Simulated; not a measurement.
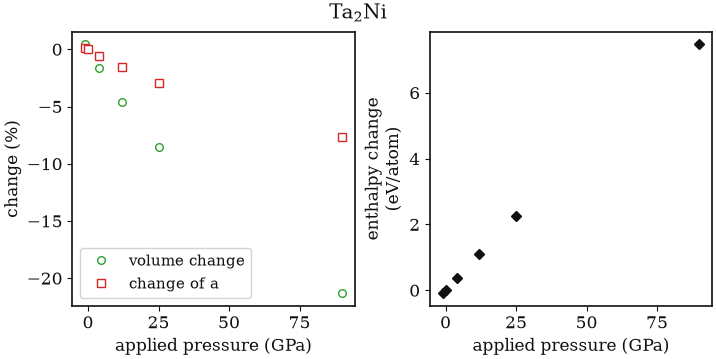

Plotted: volume change, change of a and enthalpy change against applied pressure for Ta₂Ni, space group I4/mcm (No. 140).

Cell as given: a = 4.976 Å, b = 4.976 Å, c = 4.976 Å, α = 103.50°, β = 103.50°, γ = 122.21°; 6 atoms.

Method: volume, enthalpy and cell of a crystal along a series of hydrostatic pressures at zero temperature, keeping its symmetry; changes are against the given cell; the k mesh follows the cell and the gap; plane waves with PAW datasets, Γ-centred k mesh; energies extrapolated to zero smearing. Level: PBEsol, no spin polarisation.

```json
{"setting": "wave cutoff", "value": "420 eV"}
{"setting": "occupations", "value": "Gaussian"}
{"setting": "k mesh at zero pressure", "value": "10×10×10"}
{"setting": "smearing width at zero pressure", "value": "0.1 eV"}
```

The change of b equals the change of a; the change of c equals the change of a.

The points at applied pressure 1 GPa and 50 GPa are left out of the plot. What values does the calculation give there?

| applied pressure (GPa) | volume change (%) | change of a (%) | enthalpy change (eV/atom) |
| --- | --- | --- | --- |
| 1 | −0.43 | −0.14 | 0.09 |
| 50 | −14.52 | −5.09 | 4.36 |

Keep in mind: far from the equilibrium volume; no spin polarisation, a magnetic state may lie lower.

Run times: 8 timed runs behind this (inputs of 6 atoms) took 96 s to 3.4 min of wall time each (median 1.9 min), on one thread of Arm Neoverse V1 or Arm Neoverse V2. For example: PBEsol cell relaxation, 3.4 min. Launch command: `dft run input.yaml --threads 1 --pin off --max-ram 2560MiB --backend cpu --events-out ev --progress --plain --runs-dir out`. The hosts were shared with other jobs. The program was a development build.
